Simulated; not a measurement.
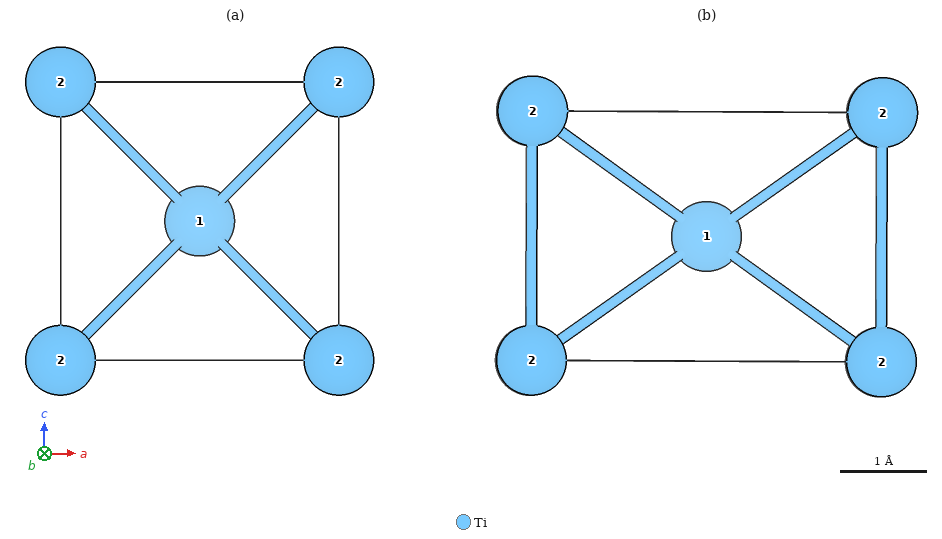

The structure of a crystal of Ti (set up in Im-3m) before (left) and after (right) a relaxation, at one scale.

Style: ball-and-stick. Shown: the cell of the calculation, reduced to other axes, along the b axis. Lengths and directions refer to the drawn axes.

Computed with an electronic-structure code, DFT r2SCAN, scalar-relativistic, plane waves, PAW. Set-up: plane-wave cutoff 500 eV; k-point mesh 10 × 10 × 10; occupations gaussian; smearing width 0.15 eV; no spin polarisation.

What changed between the two?

Answer. No atom moves by more than 0.005 Å relative to the cell. The volume changes by +1.0 %, with a 3.252 → 4.089 Å (+25.7 %), b = c 3.252 → 2.914 Å (−10.4 %). Some distances before and after: Ti1–Ti1 3.252 → 2.914 Å, Ti1–Ti2 2.816 → 2.904 Å. Within 0.06 Å the space group is Im-3m at the start and Fm-3m at the end; at a tighter tolerance it can be lower.
